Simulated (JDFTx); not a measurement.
# YSb: 7 runs along one coordinate

System: YSb (Fm-3m, 2 atoms in the cell).
Method: Kohn-Sham DFT of a periodic cell, r2SCAN, SG15-PBE-1.2, no spin polarisation (JDFTx 1.7.0 (patched build)).

The 7 runs differ only in the geometry, by an even scaling of the cell at fixed fractional positions. The structure derives from an entry of the Crystallography Open Database.

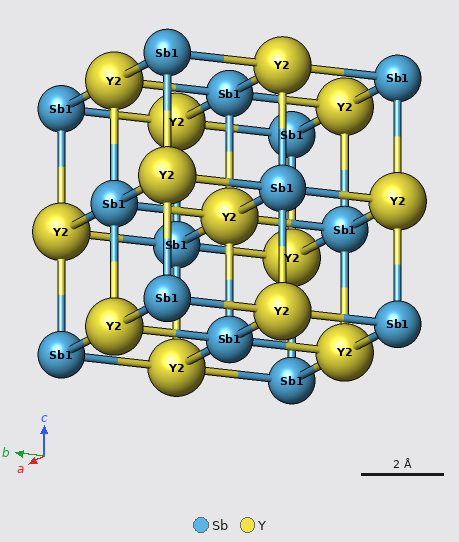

Figure 1. The structure of run 4 (ball-and-stick view of the cell 4 times as large as that of the calculation, set on its symmetry axes, seen at an oblique angle; atoms are numbered from 1 in the order of the input). An atom can appear more than once, as a periodic image.

**Input of run 4**
```
lattice \
    0.0000000000     3.0950000000     3.0950000000 \
    3.0950000000     0.0000000000     3.0950000000 \
    3.0950000000     3.0950000000     0.0000000000
latt-scale 1.889726124626 1.889726124626 1.889726124626
coords-type Lattice
ion Sb     0.0000000000     0.0000000000     0.0000000000 1
ion Y      0.5000000000     0.5000000000     0.5000000000 1

ion-species pseudo/Sb.upf
ion-species pseudo/Y.upf
elec-cutoff 40 320
elec-ex-corr mgga-x-r2scan mgga-c-r2scan
kpoint-folding 5 5 5
elec-smearing Fermi 0.0018374661
elec-n-bands 19
electronic-SCF nIterations 100 energyDiffThreshold 1e-09
electronic-minimize nIterations 30 energyDiffThreshold 1e-7
forces-output-coords Cartesian

dump-name run.$VAR
dump End Ecomponents EigStats BandEigs Kpoints Forces Stress ElecDensity KEdensity
```

Command:
```bash
jdftx -c 2 -i YSb.in -o YSb.out
```

Run 2 differs from it as follows:
```diff
-    0.0000000000     3.0950000000     3.0950000000 \
-    3.0950000000     0.0000000000     3.0950000000 \
-    3.0950000000     3.0950000000     0.0000000000
+    0.0000000000     3.0531705480     3.0531705480 \
+    3.0531705480     0.0000000000     3.0531705480 \
+    3.0531705480     3.0531705480     0.0000000000
```

**Results, with one run withheld**

| run | volume per atom (Å³) | free energy per atom, from the lowest run given (meV) | pressure (GPa) |
| --- | --- | --- | --- |
| 1 | 27.868 | 16.21 | 3.79 |
| 2 | 28.461 | ? | ? |
| 3 | 29.054 | 0.00 | 0.64 |
| 4 | 29.647 | 0.09 | −0.72 |
| 5 | 30.240 | 4.93 | −1.94 |
| 6 | 30.833 | 14.09 | −3.05 |
| 7 | 31.426 | 27.15 | −4.04 |

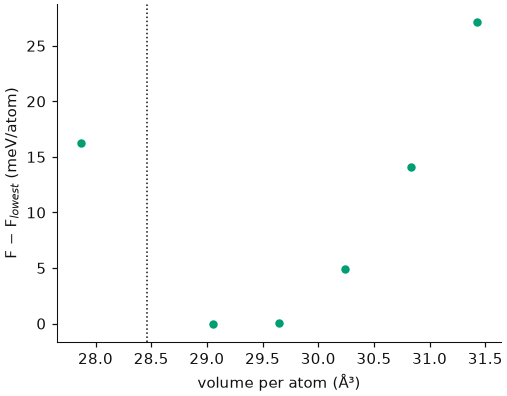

Figure 2. Free energy per atom of the runs given; the dotted line marks run 2.

Estimate the energy of run 2 from the others.

A cubic polynomial in V^(−2/3) (the Birch–Murnaghan form), fitted to the 6 runs given, misses them by at most 0.01 meV per atom. With x = V^(−2/3) − 0.10402 Å⁻², it reads F = 0.94611 − 2765.6 x + 1.2505e+06 x² − 1.2291e+05 x³ (meV per atom). At run 2 it gives 5.19 meV per atom, and the run itself gives 5.19. The slope of the fit gives a pressure −dF/dV of 2.16 GPa there, and the run prints 2.13 GPa. The fit has its minimum at 29.338 Å³ per atom, where V d²F/dV² gives 67.1 GPa: the bulk modulus at this level, since symmetry fixes the shape and the positions.

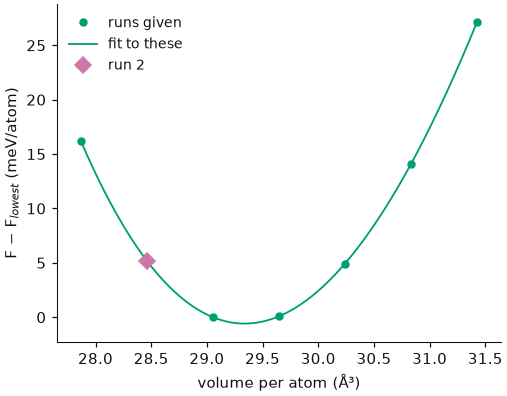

Figure 3. The fit and the withheld run.

**Some lines of the output (run 2)**
```
[...]
unit cell volume = 384.131
     Etot =     -108.9088001483718813
        F =     -108.9089235635044588
	HOMO-LUMO gap: +0.025694
	Optical gap  : +0.044245 at state 3 ( [ +0.000000 +0.200000 +0.200000 ] spin 0 )
```

Notes: Points of doubt noted for this run: coarse mesh; metagga forces on grid.

Run times: 7 timed runs behind this (r2SCAN equation of state; inputs of 2 atoms) took 2 to 2.9 min of wall time each (median 2 min), on 2 threads of Arm Neoverse V1. The hosts were shared, so the times are rough.
